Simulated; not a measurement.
Cell and atoms:

```
Si Mo
1.0
     4.68070    0.00000    0.00000
    -2.34035    4.05361    0.00000
     0.00000    0.00000    6.68631
Si Mo
6 3
Direct
  0.16400 0.83600 0.83333
  0.32800 0.16400 0.16667
  0.83600 0.67200 0.50000
  0.83600 0.16400 0.83333
  0.67200 0.83600 0.16667
  0.16400 0.32800 0.50000
  0.50000 0.00000 0.50000
  0.00000 0.50000 0.16667
  0.50000 0.50000 0.83333
```

**Work out the structure from the coordinates.**

Its composition is Si2Mo. Its lattice is primitive hexagonal, its space group P6_222 (No. 180). The cell holds 9 atoms (6 Si, 3 Mo), Z = 3. Each Mo is bonded to ten Si at 2.61 to 2.72 Å. Some metal-metal contacts may not be counted. The bonds build a three-dimensional framework.

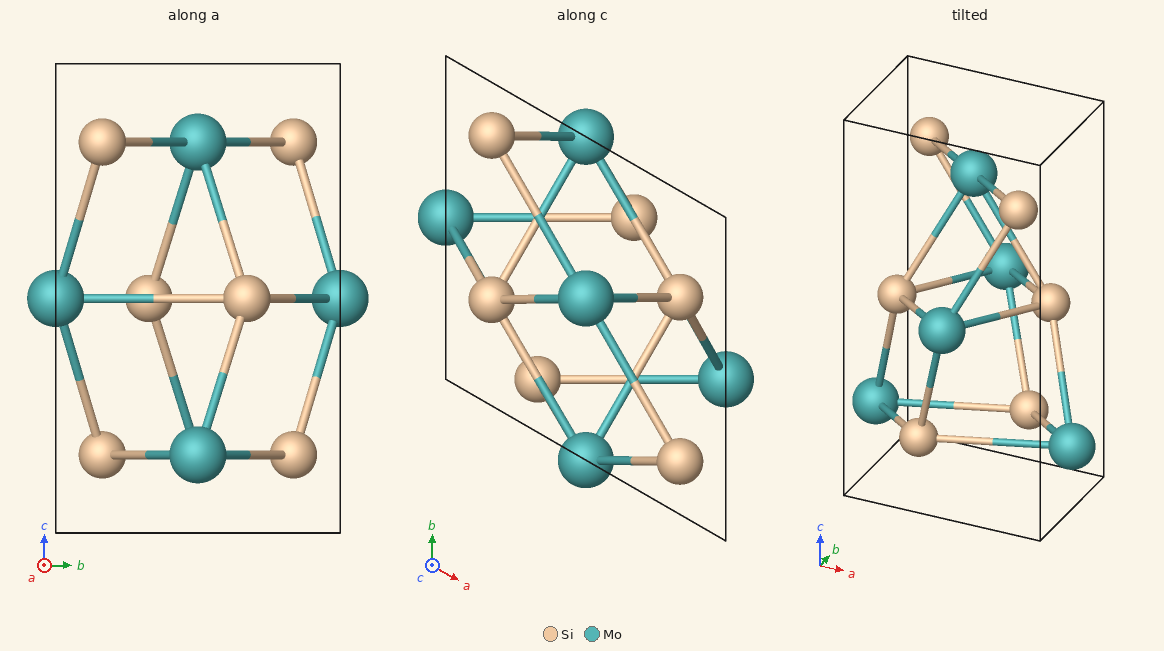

Ball-and-stick drawing of the structure, looking along the a axis, along the c axis and slightly off an axis. Atoms at the boundary of the conventional unit cell (the box) are drawn once for each face, edge or corner they touch. Colours: silicon light orange, molybdenum teal.

Provenance: a structure listed in the Materials Project. It was relaxed at fixed volume with the program, DFT r2SCAN, scalar-relativistic, plane waves, PAW.

At this level of theory the run's own cell isn't at rest (stretched, at -11 GPa), so its distances can differ from those at equilibrium, the more so the softer the solid.

Time and hardware: the r2SCAN fixed-volume relaxation behind this (9 atoms in its input) took 2.1 min (wall time) on 2 threads of Arm Neoverse V1, with a peak memory of 0.86 GiB. Launch command: `dft run input.yaml --threads 2 --pin off --max-ram 5120MiB --backend cpu --events-out ev --progress --plain --runs-dir out`. The host was shared with other jobs. The program was a development build.
